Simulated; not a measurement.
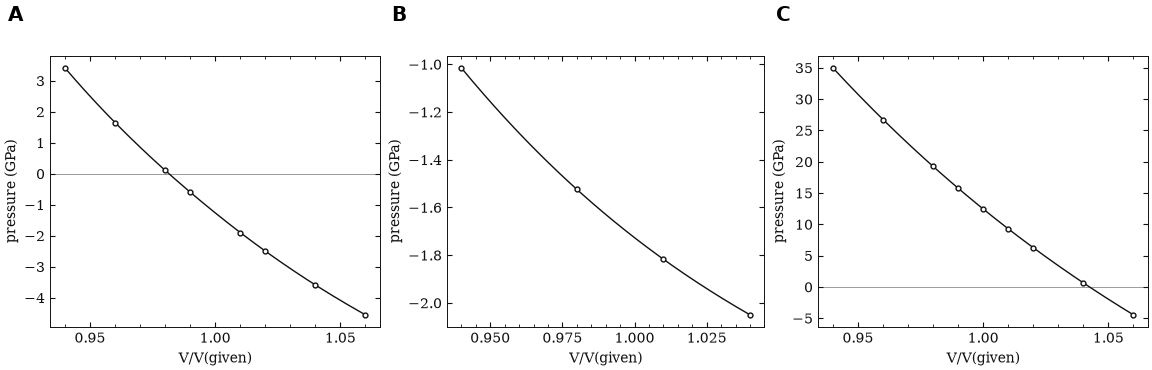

Each panel shows the pressure against V/V(given) for one of these solids: AlN, Fm-3m (No. 225), 7.7 Å³/atom; CsCl, Fm-3m (No. 225), 43.2 Å³/atom; Ge, Fd-3m (No. 227), 22.6 Å³/atom.

Calculation: periodic Kohn-Sham DFT of a crystal at fixed atoms, scaled to the stated factor times the given cell; pressure positive in compression. Level: LDA.

Question: Which panel belongs to which solid?

Answer: A is Ge (pressure from −4.552 GPa to 3.416 GPa); B is CsCl (pressure from −2.050 GPa to −1.015 GPa); C is AlN (pressure from −4.5 GPa to 35.0 GPa).

For CsCl, limits of the calculation: no spin-orbit coupling on heavy atoms; the volumes run don't bracket the minimum of the energy, so any equilibrium value is extrapolated.

For Ge, limits of the calculation: small gap, it may come from the mesh.

Run times: 21 timed runs behind this (inputs of 2 atoms) needed 2.8 to 6.4 s of wall time each (median 3.3 s), on one thread of various Arm Neoverse and Intel Xeon processors. The hosts were shared with other jobs. The program was a development build.
